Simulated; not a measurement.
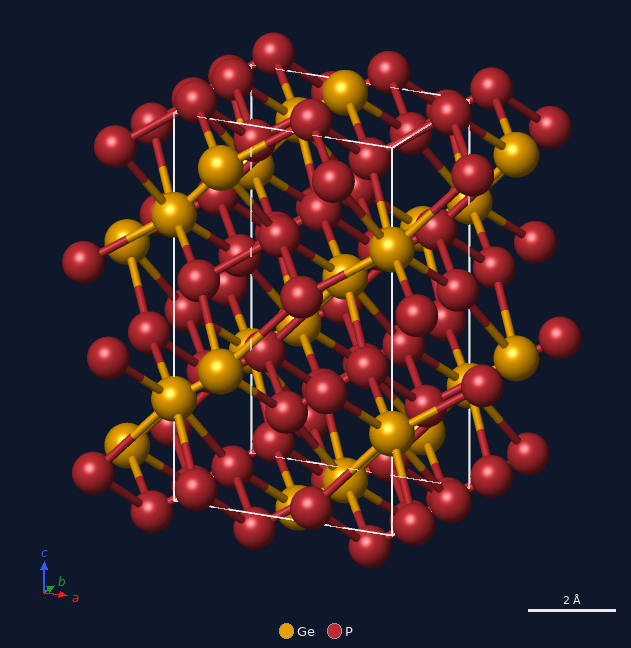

View slightly off an axis, drawn as a ball-and-stick model. Thin lines show the conventional unit cell, with boundary atoms drawn in all their periodic places. Atoms of adjacent cells appear where they bond to atoms in the box.

GeP3, space group R-3m (No. 166), a = 7.123 Å, b = 7.123 Å, c = 9.131 Å, α = 90.00°, β = 90.00°, γ = 120.00°. Starting structure: a structure as deposited in the Crystallography Open Database. Earlier steps of the study may have refined or changed the cell and positions. An electronic-structure calculation with the program was run on it.

This one geometry was computed with an electronic-structure code (DFT, plane waves, PAW) at three levels of theory: PBE with spin-orbit coupling, PBE and r2SCAN.

**Which level gives the highest pressure at this volume, and what does that say about its equilibrium volume?**

Highest: PBE with spin-orbit coupling (3.5 GPa) and PBE (3.5 GPa), which points to the largest equilibrium volume. Lowest, with the smallest volume: r2SCAN (1.8 GPa). Levels within 0.5 GPa of each other can't be told apart.

**How does the band gap change with the level of theory?**

All levels give a metal.

**Collect the results in a table.**

| level | cutoff (eV) | k-mesh of the run's cell | gap (eV) | pressure (GPa) |
| --- | --- | --- | --- | --- |
| PBE with spin-orbit coupling | 420 | 6×6×6 | metal | 3.5 |
| PBE | 420 | 6×6×6 | metal | 3.5 |
| r2SCAN | 500 | 6×6×6 | metal | 1.8 |

Gaps are taken on the k-mesh, the band path or extra points of each run.

Time and hardware: 3 timed runs behind this (inputs of 8 atoms) took 6.6 to 22 s of wall time each, on 2 threads of AMD EPYC 7R13 (Zen 3), plus one NVIDIA H100 GPU for one of the runs. Among them: PBE band structure, 6.6 s on 2 threads; r2SCAN single point, 8.9 s on 2 threads. Each time covers all that its run computed. The hosts were shared, and the program was a development build.
